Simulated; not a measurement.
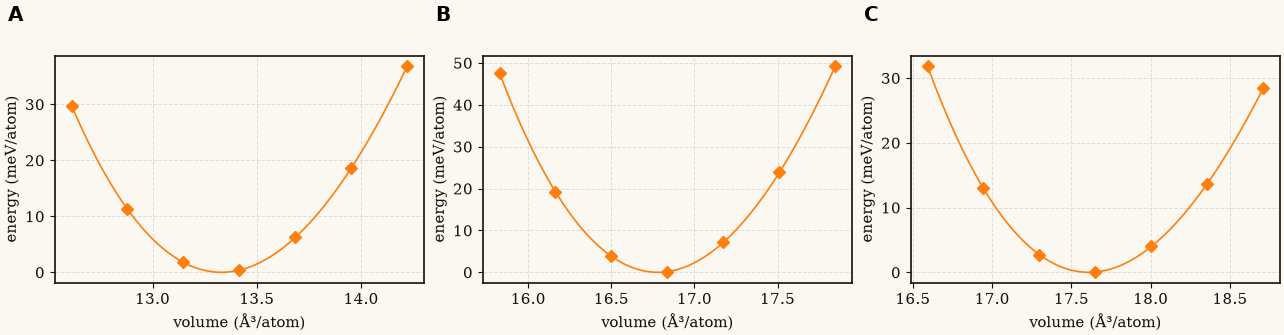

Each panel shows the energy against volume for one of these solids: Au, Cmcm (No. 63); Si₂Mo, I4/mmm (No. 139); TaW, Cmmm (No. 65).

How it was computed, with an electronic-structure code: all-electron LAPW DFT, no spin polarisation; energies at scaled volumes of the given cell, shape and fractions fixed, counted from the fit's minimum, third-order Birch-Murnaghan fit. Level: r2SCAN.

Q: Match the panels to the solids.

A: A is Si₂Mo (energy from 0.38 meV/atom to 36.86 meV/atom, V0 13.33 Å³/atom, B0 223 GPa); B is TaW (energy from 0.17 meV/atom to 49.29 meV/atom, V0 16.78 Å³/atom, B0 257 GPa); C is Au (energy from 0.05 meV/atom to 31.88 meV/atom, V0 17.61 Å³/atom, B0 152 GPa).

For Au, limits of the calculation: spin-orbit coupling left out, heavy elements; the atomic fractions, and in a volume scan the shape, are frozen while scaling, which makes layered, chain and framework solids too stiff.

For Si₂Mo, limits of the calculation: the atomic fractions, and in a volume scan the shape, are frozen while scaling, which makes layered, chain and framework solids too stiff.

For TaW, limits of the calculation: the atomic fractions, and in a volume scan the shape, are frozen while scaling, which makes layered, chain and framework solids too stiff.

Time and hardware: 3 timed runs behind this (r2SCAN equation of state; inputs of 2 to 3 atoms) took 2.4 to 15 min of wall time each, on 1 to 2 threads of various Intel Xeon processors. The hosts were shared, so the times are rough. The program was a development build.
